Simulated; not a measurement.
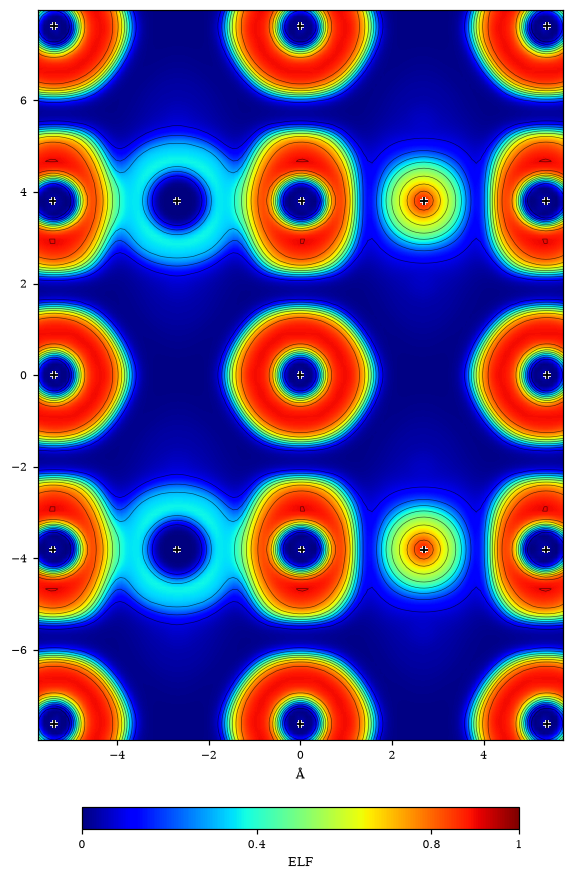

The electron localisation function on a plane through atoms (crosses mark nuclei in the plane).

The calculation used DFT r2SCAN, scalar-relativistic, plane waves, PAW.

Candidates:
A. In$_{2}$Se$_{3}$, a = 6.88 Å, b = 3.97 Å, c = 9.87 Å, α = 90.08°, β = 90.14°, γ = 89.99°. Space group P-1; a cell that goes back to a database of computed crystals (as listed there, or changed since), not necessarily the ambient phase.
B. MgO$_{2}$, a = 5.56 Å, b = 3.21 Å, c = 10.49 Å, α = 90.00°, β = 92.53°, γ = 90.00°. Space group C2/m; a cell that goes back to a database of computed crystals (as listed there, or changed since), not necessarily the ambient phase; not relaxed (largest force 1.4 eV/Å); computed pressure about −7 GPa in this cell.
C. Cs$_{2}$AgSbBr$_{6}$, a = 10.77 Å, b = 10.77 Å, c = 10.77 Å, α = 90.00°, β = 90.00°, γ = 90.00°. Space group Fm-3m; a structure from a database of computed crystals, not necessarily the ambient phase; changed on purpose from its base cell (volume × 0.88, shape and atoms relaxed); computed pressure about 5 GPa in this cell.

Q: Which candidate gave the map?

A: Candidate C: Cs$_{2}$AgSbBr$_{6}$ on the (110) plane of the conventional cell, which holds Cs, Ag, Sb and Br. Ag–Br (2.67 Å): the ELF is about 0.20 at the midpoint. Sb–Br (2.72 Å): the ELF is about 0.45 at the midpoint.

Wall-clock times: r2SCAN single point (9 atoms), 10 s on 2 threads of virtual AMD Turin (Zen 5); r2SCAN relaxation (10 atoms), 27 s on 2 threads of virtual AMD Turin (Zen 5); r2SCAN cell relaxation (5 atoms), 2.9 min on one thread of AMD EPYC 9R45 (Zen 5). Each time covers all that its run computed. The hosts were shared, so the times are rough. The program was a development build.
